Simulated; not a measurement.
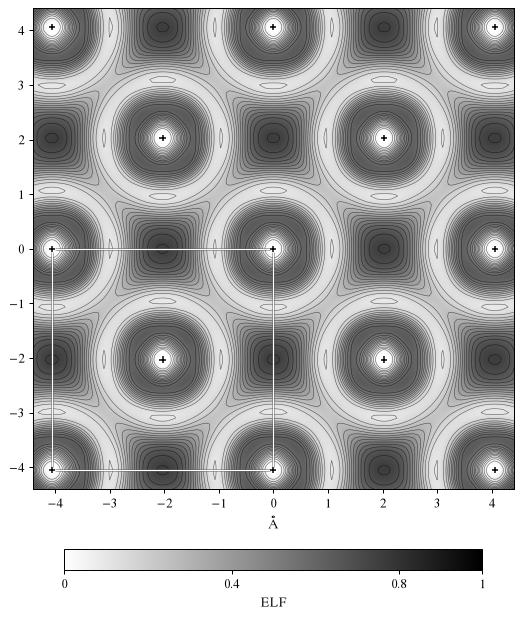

The ELF on a plane through atoms (crosses mark nuclei in the plane).

Theory: DFT PBEsol, scalar-relativistic, plane waves, PAW.

Candidates:
A. HfGe2, a = 3.78 Å, b = 14.75 Å, c = 3.75 Å, α = 90.00°, β = 90.00°, γ = 90.00°. Space group Cmcm.
B. Ti, a = 4.06 Å, b = 4.06 Å, c = 4.06 Å, α = 90.00°, β = 90.00°, γ = 90.00°. Space group Fm-3m; computed without spin polarisation.
C. Fe, a = 2.76 Å, b = 2.76 Å, c = 2.76 Å, α = 90.00°, β = 90.00°, γ = 90.00°. Space group Im-3m; changed on purpose from its base cell (volume × 0.97); computed pressure about 8 GPa in this cell; spin-polarised.

Question: Which candidate gave the map?

Answer: Candidate B: Ti on the (100) plane of the conventional cell, which holds Ti. Ti–Ti (2.87 Å): the ELF is about 0.25 at the midpoint: no shared electron pair shows on this line.

Time and hardware: 3 timed runs behind this took 4.1 s to 2.7 min of wall time each, on one thread of various AMD EPYC, Arm Neoverse and Intel Xeon processors. The hosts were shared with other jobs. The program was a development build.
